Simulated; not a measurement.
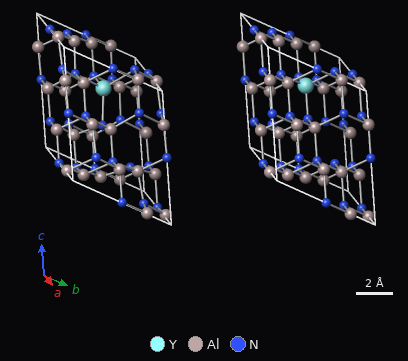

Two geometries of a defect cell of composition YAl$_{14}$N$_{16}$, drawn at one scale. One is the start of a relaxation, the other its converged end. Style: ball-and-stick. Shown: the cell of the calculation (origin shifted), slightly off an axis.

Computed with DFT PBE, scalar-relativistic, plane waves, PAW. (plane-wave cutoff 420 eV; k-point mesh 2 × 2 × 2; occupations gaussian; smearing width 0.02 eV; mesh shifted by (0.5, 0.5, 0.5); collinear spin; atoms relaxed in a fixed cell; force threshold 0.02 eV/Å; at most 60 steps)

Q: Which of the two is the end point?

A: The left one is the relaxed one. Case: Y on a Al site beside a Al vacancy, charge +0, atoms relaxed. The largest move is that of an N atom, 0.38 Å along [0 −1 −3]. By element the largest moves are N 0.38 Å, Y 0.19 Å, Al 0.12 Å. The cell doesn't change. Among the contacts that change: N–Y 1.907 → 2.209 Å, N–Y 1.907 → 2.164 Å, N–Y 1.907 → 2.131 Å, Al–N 1.907 → 1.836 Å. Bond angles that change, for instance: Al–N–Al 109.5° → 121.8°, Y–N–Al 109.5° → 100.2°, Al–N–Al 109.5° → 118.4°. After 5 geometry steps the energy has fallen by 4.060 eV per cell of the calculation. Largest force component: 4.7 eV/Å at the start, 0.005 eV/Å at the end. Cost: 63 s on 4 threads of Intel(R) Xeon(R) Processor @ 2.70GHz, with other jobs on the host, peak memory 1.1 GiB.

Limits of the set-up: the periodic images lie only 7.6 Å apart, so the values are limited by the cell's size.
